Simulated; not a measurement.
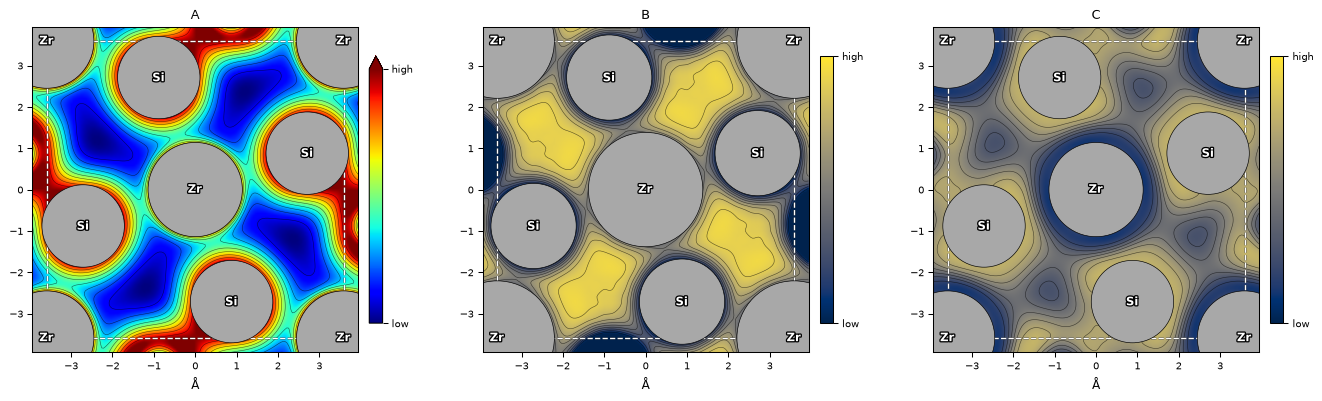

Zr$_{3}$Si$_{2}$: 3 fields on the (001) plane of the conventional cell, with unlabelled colour scales. Grey discs cover the atomic cores.

Space group P4/mbm; a structure from a database of computed crystals, not necessarily the ambient phase; changed on purpose from its base cell (volume × 1.03, shape and atoms relaxed); computed pressure about −4 GPa in this cell.

All numbers below come from DFT PBE, scalar-relativistic, plane waves, PAW.

### Which field does each panel show? The fields are: electron localisation function, electrostatic potential energy of an electron and valence pseudo-density.

Panel A: valence pseudo-density. Panel B: electrostatic potential energy of an electron (low next to the atoms, rising into the space between them). Panel C: electron localisation function. From the grid: Zr–Si (2.85 Å): ρ at the midpoint is about 0.25 e/Å³; the ELF peaks at about 0.75 in the valence shell of Si, 1.0 Å from its nucleus, and is about 0.30 at the midpoint.

Timing: the PBE fixed-volume relaxation behind this (10 atoms in its input) needed 2 min on 2 threads of Arm Neoverse V1. The command was `dft run input.yaml --threads 2 --pin off --max-ram 5120MiB --backend cpu --events-out ev --progress --plain --runs-dir out`. The host was shared, and the program was a development build.
